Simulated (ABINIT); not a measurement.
# Hubbard response calculation, with input and output: Ni3Si (part 3 of 4)

Continued. System: Ni3Si (Pm-3m, 4 atoms in the cell). Method: Kohn-Sham DFT of a periodic cell, LDA-Teter, DFT+U, JTH PAW LDA v2.0, spin-polarised (ABINIT 10.8.3); cutoff 1115.67 eV, 4×4×4 k-mesh, cold smearing of 0.1 eV, collinear spins. The structure derives from an entry of the Crystallography Open Database. Some settings of this run were made unusual or wrong on purpose.

Geometry of the input (Å; fractional positions):
```
3.5420  0.0000  0.0000
0.0000  3.5420  0.0000
0.0000  0.0000  3.5420
Ni 0.5000  0.5000  0.0000
Ni 0.5000  0.0000  0.5000
Ni 0.0000  0.5000  0.5000
Si 0.0000  0.0000  0.0000
```

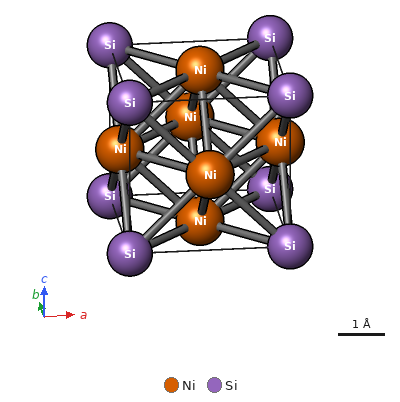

Figure 1. The structure (ball-and-stick view of the cell of the calculation, seen at an oblique angle). An atom can appear more than once, as a periodic image.

What the program printed, continued
```
     iter   Etot(hartree)      deltaE(h)  residm     nres2   difmagsph maxmagsph
 ETOT  1  -517.12271811274    -5.171E+02 5.493E-05 2.519E-02 4.902E-02 4.902E-02
 ETOT  2  -517.12273883717    -2.072E-05 4.177E-05 1.762E-02 1.159E-02 6.061E-02
 ETOT  3  -517.12283485605    -9.602E-05 2.093E-05 2.072E-01 2.234E-02 8.294E-02
 ETOT  4  -517.12278113110     5.372E-05 2.620E-05 1.180E-02 6.283E-04 8.336E-02
 ETOT  5  -517.12280035117    -1.922E-05 1.521E-05 1.156E-03 2.776E-02 1.111E-01
 ETOT  6  -517.12280725160    -6.900E-06 2.195E-05 3.102E-03 3.231E-03 1.079E-01
 ETOT  7  -517.12280934241    -2.091E-06 3.855E-05 4.428E-03 1.216E-03 1.081E-01
 ETOT  8  -517.12280848137     8.610E-07 1.943E-05 2.065E-04 1.063E-03 1.091E-01

 At SCF step    8       nres2   =  2.07E-04 < tolvrs=  1.00E-03 =>converged.

 Cartesian components of stress tensor (hartree/bohr^3)
  sigma(1 1)=  6.69451887E-04  sigma(3 2)= -3.94733746E-09
  sigma(2 2)=  6.70594952E-04  sigma(3 1)=  1.00854988E-09
  sigma(3 3)=  6.84928518E-04  sigma(2 1)= -3.12811603E-09

--- !ResultsGS
iteration_state: {dtset: 2, }
comment   : Summary of ground state results
lattice_vectors:
- [  6.6934099,   0.0000000,   0.0000000, ]
- [  0.0000000,   6.6934099,   0.0000000, ]
- [  0.0000000,   0.0000000,   6.6934099, ]
lattice_lengths: [   6.69341,    6.69341,    6.69341, ]
lattice_angles: [ 90.000,  90.000,  90.000, ] # degrees, (23, 13, 12)
lattice_volume:   2.9987639E+02
convergence: {deltae:  8.610E-07, res2:  2.065E-04, residm:  1.943E-05, diffor: null, }
etotal    :  -5.17122808E+02
entropy   :   0.00000000E+00
fermie    :   4.17645054E-01
cartesian_stress_tensor: # hartree/bohr^3
- [  6.69451887E-04,  -3.12811603E-09,   1.00854988E-09, ]
- [ -3.12811603E-09,   6.70594952E-04,  -3.94733746E-09, ]
- [  1.00854988E-09,  -3.94733746E-09,   6.84928518E-04, ]
pressure_GPa:  -1.9859E+01
xred      :
- [  5.0000E-01,   5.0000E-01,   0.0000E+00, Ni]
- [  5.0000E-01,   0.0000E+00,   5.0000E-01, Ni]
- [  0.0000E+00,   5.0000E-01,   5.0000E-01, Ni]
- [  0.0000E+00,   0.0000E+00,   0.0000E+00, Si]
cartesian_forces: # hartree/bohr
- [ -3.45992267E-07,  -1.30269192E-07,   6.12162733E-07, ]
- [  2.32347458E-07,  -2.46835405E-07,   8.59898960E-07, ]
- [  1.39080067E-07,   2.92650399E-07,  -1.53098732E-06, ]
- [ -2.54352579E-08,   8.44541978E-08,   5.89256241E-08, ]
force_length_stats: {min:   1.06073998E-07, max:   1.56489926E-06, mean:   8.27604276E-07, }
...

 Integrated electronic and magnetization densities in atomic spheres:
 ------------------------------------------------------------------------------------------------------------
 Radius=ratsph(iatom), smearing ratsm=  0.0000. Diff(up-dn)=approximate z local magnetic moment.
    Atom    Radius    up_density   dn_density  Total(up+dn)  Diff(up-dn)
    1 Ni   1.81432     7.881384     7.990495     15.871879    -0.109111
    2 Ni   1.81432     7.928296     7.944427     15.872723    -0.016132
    3 Ni   1.81432     7.927620     7.943904     15.871523    -0.016284
    4 Si   1.90945     0.748513     0.743578      1.492091     0.004936
 ------------------------------------------------------------------------------------------------------------
  Sum:                24.485813    24.622404     49.108216    -0.136591
 Total magnetization (from the atomic spheres):               -0.136591
 Total magnetization (exact up - dn):                         -0.110497

 ---------- DFT+U DATA ---------------------------------------------------

 ====== For Atom     1, occupations for correlated orbitals. lpawu =   2

 Atom   1. Occ. for lpawu and for spin  1 =   3.71433
 Atom   1. Occ. for lpawu and for spin  2 =   3.82736
 => On atom   1,  local Mag. for lpawu is        0.113032

 == Occupation matrix for correlated orbitals:

 Occupation matrix for spin  1
     0.74442   -0.00000    0.00000    0.00000    0.00000
    -0.00000    0.70462    0.00000   -0.00000    0.00000
     0.00000    0.00000    0.80074    0.00000   -0.00001
     0.00000   -0.00000    0.00000    0.70448    0.00000
     0.00000    0.00000   -0.00001    0.00000    0.76007

 Occupation matrix for spin  2
     0.75637   -0.00000   -0.00000   -0.00000   -0.00000
    -0.00000    0.74644    0.00000   -0.00000   -0.00000
    -0.00000    0.00000    0.80801   -0.00000   -0.00001
    -0.00000   -0.00000   -0.00000    0.74642   -0.00000
    -0.00000   -0.00000   -0.00001   -0.00000    0.77011

 ====== For Atom     2, occupations for correlated orbitals. lpawu =   2

 Atom   2. Occ. for lpawu and for spin  1 =   3.76239
 Atom   2. Occ. for lpawu and for spin  2 =   3.78027
 => On atom   2,  local Mag. for lpawu is        0.017881

 == Occupation matrix for correlated orbitals:

 Occupation matrix for spin  1
     0.72735   -0.00000    0.00000    0.00000   -0.00000
    -0.00000    0.71181    0.00000   -0.00000    0.00000
     0.00000    0.00000    0.77660    0.00000    0.01680
     0.00000   -0.00000    0.00000    0.75165   -0.00000
    -0.00000    0.00000    0.01680   -0.00000    0.79499

 Occupation matrix for spin  2
     0.72671   -0.00000   -0.00000   -0.00000   -0.00000
    -0.00000    0.73956    0.00000    0.00000   -0.00000
    -0.00000    0.00000    0.77270   -0.00000    0.01724
    -0.00000    0.00000   -0.00000    0.74825    0.00000
    -0.00000   -0.00000    0.01724    0.00000    0.79305

 ====== For Atom     3, occupations for correlated orbitals. lpawu =   2

 Atom   3. Occ. for lpawu and for spin  1 =   3.76179
 Atom   3. Occ. for lpawu and for spin  2 =   3.77988
 => On atom   3,  local Mag. for lpawu is        0.018089

 == Occupation matrix for correlated orbitals:

 Occupation matrix for spin  1
     0.72725   -0.00000    0.00000   -0.00000    0.00000
    -0.00000    0.75155    0.00000    0.00000    0.00000
     0.00000    0.00000    0.77651    0.00000   -0.01681
    -0.00000    0.00000    0.00000    0.71157   -0.00000
     0.00000    0.00000   -0.01681   -0.00000    0.79491

 Occupation matrix for spin  2
     0.72663    0.00000   -0.00000   -0.00000   -0.00000
     0.00000    0.74817    0.00000   -0.00000   -0.00000
    -0.00000    0.00000    0.77263   -0.00000   -0.01726
    -0.00000   -0.00000   -0.00000    0.73947   -0.00000
    -0.00000   -0.00000   -0.01726   -0.00000    0.79299

 ---------- calculate U, (J) start ----------

 All pawujat  ok and equal to   1
 macro_uj=4 and nspden=2, Hunds J determination -- L. MacEnulty August 2021

*********************************************************************
************************  Linear Response J  ************************

 Info printed for perturbed atom:    1

  Perturbations         Magnetizations
 --------------- -----------------------------
    beta  [eV]     Unscreened      Screened
 --------------- -----------------------------
   0.0000000000  -0.0000254695  -0.0000254695
   0.0500000000  -0.0233525820  -0.1099537630

                    Scalar response functions:
                    Chi0 [eV^-1]:     -1.03676
                    Chi [eV^-1]:      -2.19857

 The scalar J from the two-point regression scheme is   0.50970 eV.
*********************************************************************
*********************************************************************
Note: For more reliable linear regressions of the response
matrices, it is advised that you have more than two points.
See the LRUJ protocol for more information.

 URES      ii    nat       r_max    U(J)[eV]   U_ASA[eV]   U_inf[eV]
 URES       1      3     4.73300     0.35993     0.28946     0.28002
 URES       2     24    11.59330     0.48911     0.39334     0.38051
 URES       3     81    15.69740     0.50279     0.40434     0.39116
 URES       4    192    23.18670     0.50611     0.40701     0.39374

 ---------- calculate U, (J) end --------------

================================================================================

 ----iterations are completed or convergence reached----

 Mean square residual over all n,k,spin=   18.758E-08; max=  19.430E-06
 reduced coordinates (array xred) for    4 atoms
       0.500000000000      0.500000000000      0.000000000000
       0.500000000000      0.000000000000      0.500000000000
       0.000000000000      0.500000000000      0.500000000000
       0.000000000000      0.000000000000      0.000000000000
 rms dE/dt=  3.8023E-06; max dE/dt=  1.0920E-05; dE/dt below (all hartree)
    1       0.000002279389      0.000001128650     -0.000003425059
    2      -0.000001591676      0.000001908876     -0.000005083259
    3      -0.000000967399     -0.000001702124      0.000010919923
    4       0.000000133769     -0.000000308581      0.000000277984

 cartesian coordinates (angstrom) at end:
    1      1.77100000000000     1.77100000000000     0.00000000000000
    2      1.77100000000000     0.00000000000000     1.77100000000000
    3      0.00000000000000     1.77100000000000     1.77100000000000
    4      0.00000000000000     0.00000000000000     0.00000000000000

 cartesian forces (hartree/bohr) at end:
    1     -0.00000034599227    -0.00000013026919     0.00000061216273
    2      0.00000023234746    -0.00000024683540     0.00000085989896
    3      0.00000013908007     0.00000029265040    -0.00000153098732
    4     -0.00000002543526     0.00000008445420     0.00000005892562
 frms,max,avg= 5.6464772E-07 1.5309873E-06   5.450E-09 -3.835E-08 -1.005E-07 h/b

 cartesian forces (eV/Angstrom) at end:
    1     -0.00001779163769    -0.00000669871118     0.00003147867339
    2      0.00001194778665    -0.00001269278686     0.00004421778239
    3      0.00000715178459     0.00001504868858    -0.00007872653320
    4     -0.00000130793355     0.00000434280946     0.00000303007742
 frms,max,avg= 2.9035353E-05 7.8726533E-05   2.803E-07 -1.972E-06 -5.166E-06 e/A
 length scales=  1.000000000000  1.000000000000  1.000000000000 bohr
              =  0.529177210544  0.529177210544  0.529177210544 angstroms
 Fermi (or HOMO) energy (hartree) =   0.41765   Average Vxc (hartree)=  -0.48654
 Magnetization (Bohr magneton)=  1.10496858E-01
 Total spin up =  2.89447516E+01   Total spin down =  2.90552484E+01
 Eigenvalues (hartree) for nkpt=  36  k points, SPIN UP:
 kpt#   1, nband= 36, wtk=  0.01563, kpt=  0.0000  0.0000  0.0000 (reduced coord)
  -3.34363   -3.34268   -3.34127   -1.90670   -1.90663   -1.90659   -1.90507   -1.90416
  -1.90416   -1.89882   -1.89877   -1.89750   -0.01451    0.24221    0.27219    0.27311
   0.29034    0.29107    0.29108    0.36106    0.36109    0.36287    0.38466    0.38467
   0.38476    0.39466    0.39610    0.40653    0.41667    0.41885    0.41888    0.57956
   0.64494    0.64534    0.79113    0.79119
      occupation numbers for kpt#   1
   1.00000    1.00000    1.00000    1.00000    1.00000    1.00000    1.00000    1.00000
   1.00000    1.00000    1.00000    1.00000    1.00000    1.00000    1.00000    1.00000
   1.00000    1.00000    1.00000    1.00000    1.00000    1.00000    1.00000    1.00000
   1.00000    1.00000    1.00000    1.00023    0.65207    0.18176    0.17714    0.00000
   0.00000    0.00000    0.00000    0.00000
 prteigrs : prtvol=0 or 1, do not print more k-points.

 Eigenvalues (hartree) for nkpt=  36  k points, SPIN DOWN:
 kpt#   1, nband= 36, wtk=  0.01563, kpt=  0.0000  0.0000  0.0000 (reduced coord)
  -3.34647   -3.34406   -3.34340   -1.90905   -1.90904   -1.90833   -1.90604   -1.90601
  -1.90596   -1.90222   -1.90009   -1.90004   -0.01417    0.24109    0.27062    0.27191
   0.28783    0.28784    0.28900    0.35775    0.35976    0.35980    0.38502    0.38510
   0.38510    0.39191    0.39391    0.40402    0.41332    0.41336    0.41629    0.57885
   0.64404    0.64461    0.79150    0.79151
      occupation numbers for kpt#   1
   1.00000    1.00000    1.00000    1.00000    1.00000    1.00000    1.00000    1.00000
   1.00000    1.00000    1.00000    1.00000    1.00000    1.00000    1.00000    1.00000
   1.00000    1.00000    1.00000    1.00000    1.00000    1.00000    1.00000    1.00000
   1.00000    1.00000    1.00000    1.00000    1.07027    1.06999    0.73853    0.00000
   0.00000    0.00000    0.00000    0.00000
 prteigrs : prtvol=0 or 1, do not print more k-points.

--- !EnergyTerms
iteration_state     : {dtset: 2, }
comment             : Components of total free energy in Hartree
kinetic             :  8.84275381006811E+01
hartree             :  1.45224670999579E+02
xc                  : -2.22111877721728E+01
Ewald energy        : -3.12794308692021E+02
psp_core            :  1.33957264078086E+01
local_psp           : -4.12852737276662E+02
PAW spherical_terms : -1.63120567502334E+01
internal            : -5.17122354983020E+02
'-kT*entropy'       :  1.45338224515436E-05
total_energy        : -5.17122340449198E+02
total_energy_eV     : -1.40716157423888E+04
...

--- !EnergyTermsDC
iteration_state     : {dtset: 2, }
comment             : '"Double-counting" decomposition of free energy'
band_energy         : -4.36491984666810E+01
Ewald energy        : -3.12794308692021E+02
psp_core            :  1.33957264078086E+01
xc_dc               : -1.39700298149997E+02
PAW spherical_terms : -3.43747441142978E+01
internal            : -5.17122823015188E+02
'-kT*entropy'       :  1.45338224515436E-05
total_energy_dc     : -5.17122808481366E+02
total_energy_dc_eV  : -1.40716284781929E+04
...

--- !EnergyTermsWithPAWCore
iteration_state     : {dtset: 2, }
comment             : 'Components of total free energy, including PAW core contributions'
Total energy        : -4.84420306493466E+03
Total energy DC     : -4.84420353296683E+03
Total energy (eV)   : -1.31817480653902E+05
Total energy DC (eV): -1.31817493389706E+05
...

 Cartesian components of stress tensor (hartree/bohr^3)
  sigma(1 1)=  6.69451887E-04  sigma(3 2)= -3.94733746E-09
  sigma(2 2)=  6.70594952E-04  sigma(3 1)=  1.00854988E-09
  sigma(3 3)=  6.84928518E-04  sigma(2 1)= -3.12811603E-09

-Cartesian components of stress tensor (GPa)         [Pressure= -1.9859E+01 GPa]
- sigma(1 1)=  1.96959545E+01  sigma(3 2)= -1.16134678E-04
- sigma(2 2)=  1.97295847E+01  sigma(3 1)=  2.96725619E-05
- sigma(3 3)=  2.01512927E+01  sigma(2 1)= -9.20323509E-05

================================================================================
== DATASET  3 ==================================================================

--- !DatasetInfo
iteration_state: {dtset: 3, }
dimensions: {natom: 4, nkpt: 36, mband: 36, nsppol: 2, nspinor: 1, nspden: 2, mpw: 3771, }
cutoff_energies: {ecut:  41.0, pawecutdg:  63.0, }
electrons: {nelect:   5.80000000E+01, charge:   0.00000000E+00, occopt:   4.00000000E+00, tsmear:   3.67493222E-03, }
meta: {optdriver: 0, ionmov: 0, optcell: 0, iscf: 17, paral_kgb: 0, }
...

 Exchange-correlation functional for the present dataset will be:
  LDA: new Teter (4/93) with spin-polarized option - ixc=1
  S. Goedecker, M. Teter, J. Huetter, PRB 54, 1703 (1996)

 Real(R)+Recip(G) space primitive vectors, cartesian coordinates (Bohr,Bohr^-1):
 R(1)=  6.6934099  0.0000000  0.0000000  G(1)=  0.1494007  0.0000000  0.0000000
 R(2)=  0.0000000  6.6934099  0.0000000  G(2)=  0.0000000  0.1494007  0.0000000
 R(3)=  0.0000000  0.0000000  6.6934099  G(3)=  0.0000000  0.0000000  0.1494007
 Unit cell volume ucvol=  2.9987639E+02 bohr^3
 Angles (23,13,12)=  9.00000000E+01  9.00000000E+01  9.00000000E+01 degrees

 Coarse grid specifications (used for wave-functions):

 getcut: wavevector=  0.0000  0.0000  0.0000  ngfft=  40  40  40
         ecut(hartree)=     41.000   => boxcut(ratio)=   2.07327

 Fine grid specifications (used for densities):

 getcut: wavevector=  0.0000  0.0000  0.0000  ngfft=  48  48  48
         ecut(hartree)=     63.000   => boxcut(ratio)=   2.00705
--------------------------------------------------------------------------------

-inwffil : will read wavefunctions from disk file runi_DS3_WFK
```

Time and hardware: the ABINIT run behind this (4 atoms in its input) took 28 min of wall time on one thread of AMD EPYC 7R43 (Zen 3). The host was shared with other jobs.
